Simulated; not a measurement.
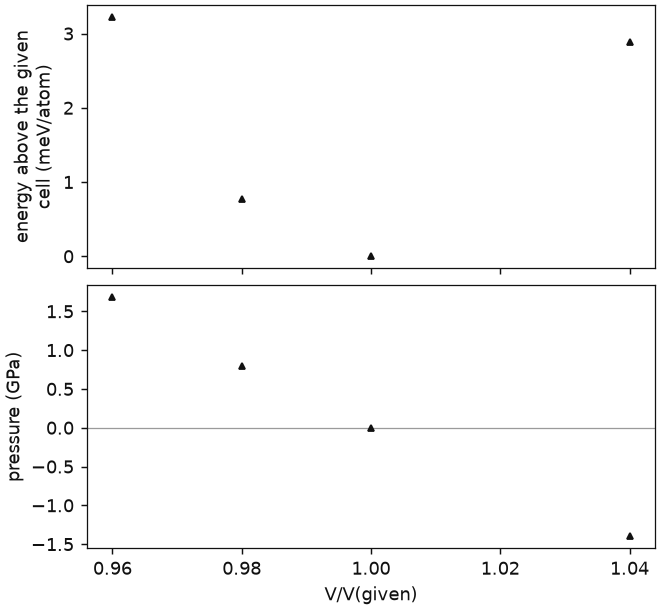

The picture above shows the energy above the given cell and pressure against V/V(given) for Li₂S, space group Fm-3m (No. 225).

Cell as given: a = 4.075 Å, b = 4.075 Å, c = 4.075 Å, α = 60.00°, β = 60.00°, γ = 60.00°; 3 atoms.

How it was computed, with an electronic-structure code: plane-wave density functional theory, PAW datasets, Gaussian smearing 0.05 eV: equation of state, the given zero-pressure cell scaled in volume with shape and atoms relaxed (as far as symmetry leaves them free). Level: BLYP, no spin polarisation. The state reached is without moments.

- exact exchange fraction: 0
- fraction rule: fixed
- exchange screening: 0 1/Å
- wave cutoff: 420 eV
- k mesh: 8×8×8

V(given) is 15.95 Å³/atom.

The point at V/V(given) 1.02 is left out of the plot. What does the calculation give there?

| V/V(given) | energy above the given cell (meV/atom) | pressure (GPa) |
| --- | --- | --- |
| 1.02 | 0.75 | −0.74 |

Cost: 5 of the runs behind this (BLYP single point; inputs of 3 atoms) took 0.43 to 0.46 s of wall time each (median 0.45 s), on 4 threads of Arm Neoverse V1. The hosts were shared, so the times are rough. The program was a development build.
